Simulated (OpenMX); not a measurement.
## Energy of TiS2 along an even scaling of the cell

System: TiS2 (3 atoms in the cell).
Method: Kohn-Sham DFT of a periodic cell, PBE, OpenMX 2013 PBE set, no spin polarisation (OpenMX 3.8.5).

The 7 runs differ only in the geometry, by an even scaling of the cell at fixed fractional positions. The structure derives from an entry of the Crystallography Open Database.

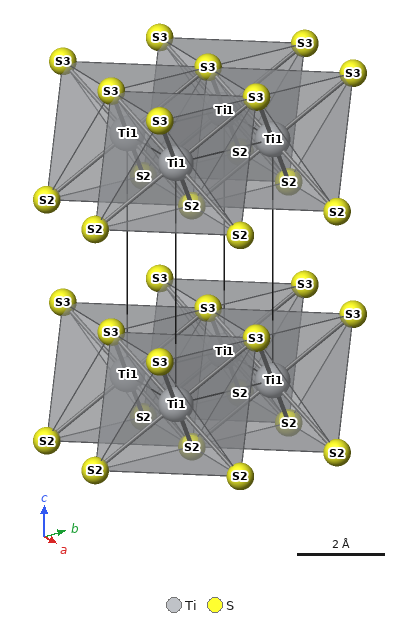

Figure 1. The structure of run 4 (polyhedral view of the cell of the calculation, seen slightly off an axis; polyhedra are completed across the faces of the cell; atoms are numbered from 1 in the order of the input). An atom can appear more than once, as a periodic image.

**Input of run 4**
```
System.CurrrentDirectory             ./
System.Name                          TiS2
DATA.PATH                            ./DFT_DATA13
level.of.stdout                      1
level.of.fileout                     1
Species.Number                       2
<Definition.of.Atomic.Species
  Ti  Ti7.0-s3p2d2           Ti_PBE13
  S   S7.0-s2p2d1f1          S_PBE13
Definition.of.Atomic.Species>

Atoms.Number                         3
Atoms.SpeciesAndCoordinates.Unit     FRAC
<Atoms.SpeciesAndCoordinates
    1  Ti    0.0000000000    0.0000000000    0.0000000000   6.000  6.000
    2  S     0.6666666667    0.3333333333    0.7500000000   3.000  3.000
    3  S     0.3333333333    0.6666666667    0.2500000000   3.000  3.000
Atoms.SpeciesAndCoordinates>

Atoms.UnitVectors.Unit               Ang
<Atoms.UnitVectors
     3.4120000000    0.0000000000    0.0000000000
    -1.7060000000    2.9548786777    0.0000000000
     0.0000000000    0.0000000000    5.6950000000
Atoms.UnitVectors>

scf.XcType                           GGA-PBE
scf.SpinPolarization                 off
scf.ElectronicTemperature            580.226
scf.energycutoff                     400.0
scf.maxIter                          100
scf.EigenvalueSolver                 band
scf.Kgrid                            9 9 5
scf.Mixing.Type                      rmm-diisk
scf.Init.Mixing.Weight               0.05
scf.Min.Mixing.Weight                0.001
scf.Max.Mixing.Weight                0.3
scf.Mixing.History                   25
scf.Mixing.StartPulay                8
scf.criterion                        1.0e-8
scf.stress.tensor                    on
MD.Type                              nomd
```

Command:
```bash
openmx TiS2.dat -nt 1 > TiS2.std
```

Run 6 has the same physical settings and fractional positions; its lattice vectors (Å) are:
```
   3.456900    0.000000    0.000000
  -1.728450    2.993763    0.000000
   0.000000    0.000000    5.769943
```

**Results, with one run withheld**

```tsv
run	volume per atom (Å³)	free energy per atom, from the lowest run given (meV)
1	17.991	30.97
2	18.374	15.09
3	18.756	5.01
4	19.139	0.17
5	19.522	0.00
6	19.905	?
7	20.287	12.05
```

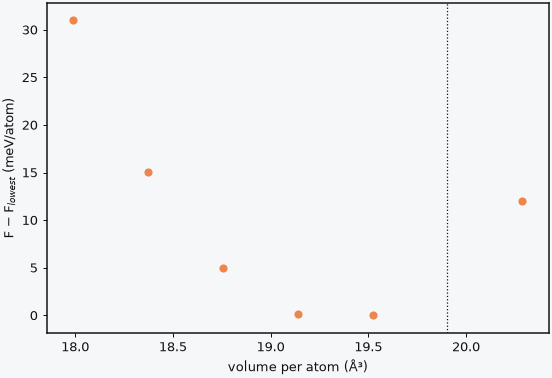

Figure 2. Free energy per atom of the runs given; the dotted line marks run 6.

Fit the runs given and predict run 6.

A cubic polynomial in V^(−2/3) (the Birch–Murnaghan form), fitted to the 6 runs given, misses them by at most 0.01 meV per atom. With x = V^(−2/3) − 0.14051 Å⁻², it reads F = 1.503 + 2299.8 x + 6.6736e+05 x² + 4.2593e+05 x³ (meV per atom). At run 6 it gives 4.12 meV per atom, and the run itself gives 4.12. The fit has its minimum at 19.342 Å³ per atom, where V d²F/dV² gives 94.3 GPa. Cell shape and fractional positions are held, so this is the stiffness under even scaling; the relaxed bulk modulus wasn't computed and can be far lower in a crystal of layers, chains or molecules like this one.

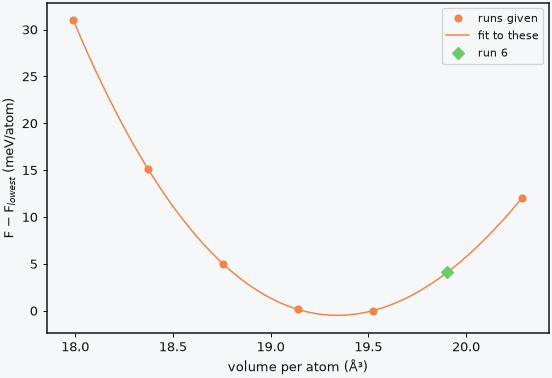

Figure 3. The fit and the withheld run.

**Some lines of the output (run 6)**
```
[...]
  Cell_Volume =    402.969569839157 (Bohr^3)
        Total energy (Hartree) at MD = 1
   kloop=0
   kloop=1
   kloop=202
```

Notes: With a small basis of atomic orbitals these values can differ much from converged plane-wave results.

Run times: 7 timed runs behind this (PBE single point; inputs of 3 atoms) took 3.9 to 5.7 min of wall time each (median 4.8 min), on one thread of Intel Xeon 6975P-C (Granite Rapids) or Intel Xeon Platinum 8259CL (Skylake/Cascade Lake). The hosts were shared with other jobs, which can slow a run.
